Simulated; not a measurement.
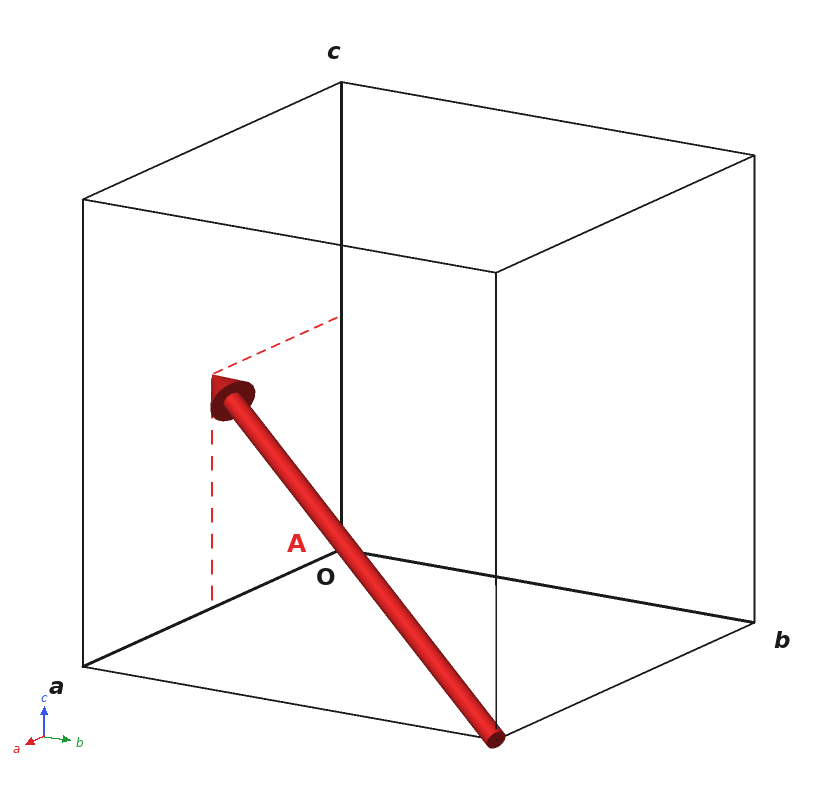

Crystal: InN, the input geometry of an electronic-structure calculation (not necessarily at equilibrium). The arrow starts at a corner of the unit cell and ends on its surface; where a tip isn't a corner, dashed lines run from it parallel to the axes. Geometry calculated from the standardised cell; symmetry tolerance 0.002 Å.

a = 5.049 Å, b = 5.049 Å, c = 5.049 Å, α = 90.00°, β = 90.00°, γ = 90.00°.

Question: Give [uvw] of the arrow.

Answer: Arrow A runs from (1, 1, 0) to (1/2, 0, 1/2), so [−1 −2 1].

Question: How long is the vector ua + vb + wc?

Answer: 12.367 Å.

Time and hardware: a run of the PBE single point behind this needed 15 s (wall time) on 4 threads of Arm Neoverse V2. Shared host; development build.
